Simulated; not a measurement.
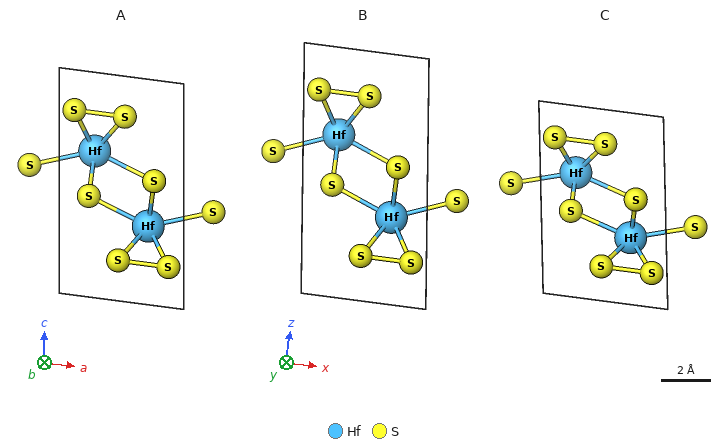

Solid HfS$_{3}$ (P2_1/m): the cell is strained along z alone, with the atoms kept at their fractional coordinates. x, y and z are the Cartesian axes of the input. The picture is a ball-and-stick view of the cell of the calculation, seen along the b axis.

All numbers below come from an electronic-structure code, DFT r2SCAN, scalar-relativistic, plane waves, PAW. (plane-wave cutoff 500 eV; k-point mesh 6 × 8 × 4; occupations gaussian; smearing width 0.05 eV; no spin polarisation). Energies (free energies at the smearing named) are counted from the relaxed crystal.

Order these geometries by energy, lowest first.

Lowest first: A (the strain 0.00, 0.0 meV/atom), B (the strain 0.1125, 114.3 meV/atom), C (the strain −0.15, 291.6 meV/atom). Over the whole scan: of the computed points the lowest is at the strain 0.00, 0.0 meV/atom. At the ends of the scan the energy is 291.6 meV/atom (−0.15) and 114.3 meV/atom (0.1125). The distortion keeps the space group P2_1/m. At the strain −0.15 the cell of the drawing goes c 9.226 → 7.868 Å, β 97.4° → 98.8°.

Limits of the set-up: without a dispersion correction the spacing of layers or molecules that only dispersion holds together is unreliable.

Time and hardware: 5 of the runs behind this (r2SCAN single point; inputs of 8 atoms) needed 64 to 94 s of wall time each (median 78 s), on 2 threads of Intel Xeon at 2.5 GHz (Skylake/Cascade Lake). Launch command: `dft run input.yaml --threads 2 --pin off --max-ram 5120MiB --backend cpu --events-out ev --progress --plain --runs-dir out`. The hosts were shared, and the program was a development build.
